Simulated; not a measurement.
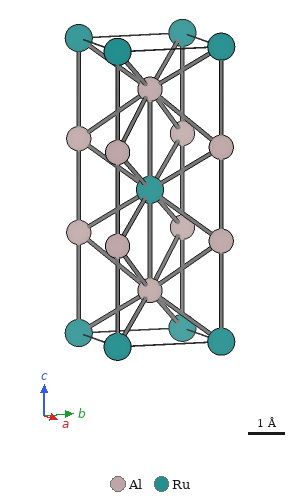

Phonons of crystalline Al$_{2}$Ru, space group I4/mmm (No. 139), at the zone centre. A ball-and-stick model of the conventional cell (2 times the calculation's cell), seen slightly off an axis. Lengths and directions refer to the drawn axes.

Method: DFT LDA, scalar-relativistic, plane waves, PAW.

Input file:
```yaml
crystal:
  lattice:
    - [-1.5509858963, 1.5509858963, 4.1709706925]
    - [1.5509858963, -1.5509858963, 4.1709706925]
    - [1.5509858963, 1.5509858963, -4.1709706925]
  atoms:
    - { symbol: Al, position: [0.6589200173, 0.6589200173, 0.0] }
    - { symbol: Al, position: [0.3410799827, 0.3410799827, 0.0] }
    - { symbol: Ru, position: [0.0, 0.0, 0.0] }
basis:
  ecutwfc: 420
kpoints:
  mp_grid: { grid: [18, 18, 18] }
hamiltonian:
  xc: lda
scf:
  occupations: { method: fermi_dirac, width: 0.15 }
output:
  eigenvalues: true
phonons:
  method: dfpt
  eigenvectors: true
```

Launched with:
```bash
dft run input.yaml --threads 1 --pin off --max-ram 3072MiB --backend cpu --events-out ev --progress --plain --runs-dir out
```

The frequencies depend somewhat on the k-mesh and the smearing.

Which optical modes does it have, at what frequencies, and is it stable there?

Answer. The calculation's cell holds 3 atoms, so there are 6 optical modes, in 4 levels. The optical modes span A₂u + E_u + E_g + A₁g. No level is unstable.

```tsv
level	symmetry	frequency (cm⁻¹)	activity
1	A₂u	254	infrared-active
2	E_u	265	infrared-active
3	E_g	333	Raman-active
4	A₁g	449	Raman-active
```

In this calculation the crystal has no gap, so free carriers would screen its infrared response.

The displacement patterns (one member of each degenerate set):

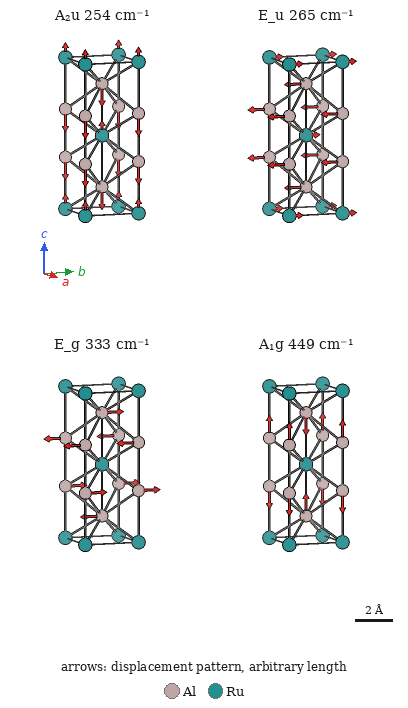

Run time: a run of the LDA phonon calculation behind this took 87 s of wall time on one thread of AMD EPYC 9R45 (Zen 5), with a peak memory of 1.7 GiB. The host was shared, and the program was a development build.
